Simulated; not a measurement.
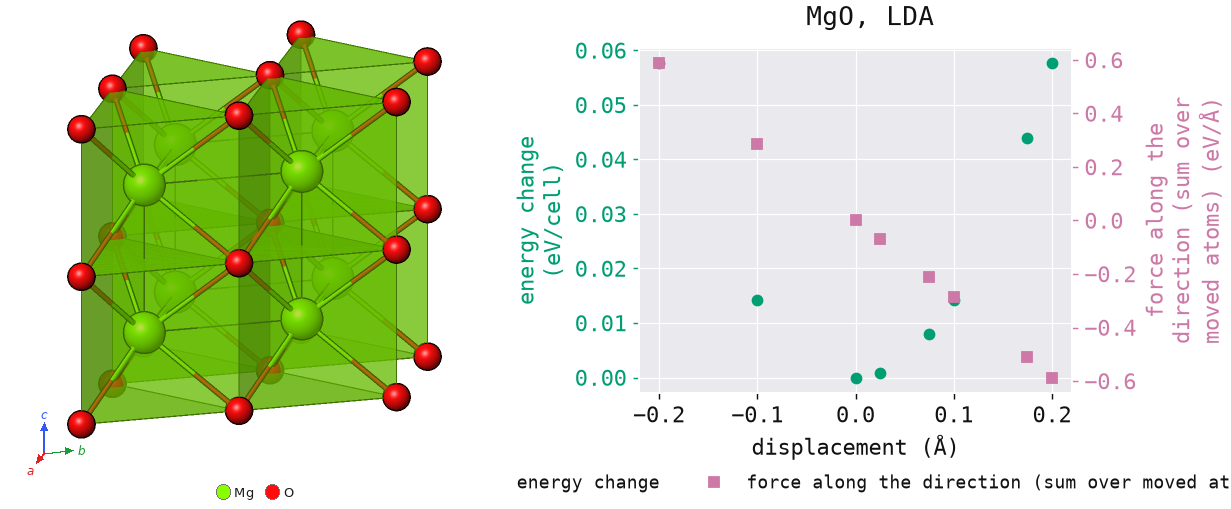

The picture above shows the energy change and force along the direction (sum over moved atoms) against displacement for MgO, space group P-6m2 (No. 187). The cell is drawn beside the plot.

Structure:
```yaml
crystal:
  lattice:
    - [2.93802, 0.00000, 0.00000]
    - [-1.46901, 2.54440, 0.00000]
    - [0.00000, 0.00000, 2.67968]
  atoms:
    - { symbol: Mg, position: [0.00000, 0.00000, 0.00000] }
    - { symbol: O, position: [0.33333, 0.66667, 0.50000] }
```

Method: all atoms of one element of a crystal moved along a line, all else fixed, by plane-wave density functional theory with PAW datasets, free energies less that of the undisturbed cell; scalar-relativistic. Level: LDA, no spin polarisation.

wave cutoff 420 eV; k mesh 9×9×8; occupations Gaussian; smearing width 0.05 eV; k shift (0, 0, 0) (mesh steps); start as given; moved element O; direction (0, 0, −1) (Cartesian unit vector).

The points at displacement −0.15, −0.05, 0.1 and 0.2 follow from computed ones by symmetry.

The points at displacement −0.150 Å, −0.050 Å, 0.050 Å, 0.125 Å and 0.150 Å are left out of the plot. What values does the calculation give there?

```
displacement (Å)  energy change (eV/cell)  force along the direction (sum over moved atoms) (eV/Å)
          -0.150                   0.0321                                                     0.43
          -0.050                   0.0035                                                     0.14
           0.050                   0.0035                                                    -0.14
           0.125                   0.0222                                                    -0.36
           0.150                   0.0321                                                    -0.43
```

Caveats: odd k mesh can miss points on the zone edge; reference crystal is not relaxed.

Run times: 9 of the runs behind this (LDA single point; inputs of 2 atoms) needed 1.4 to 3 s of wall time each (median 2.2 s), on one thread (processor not recorded). The program was a development build.
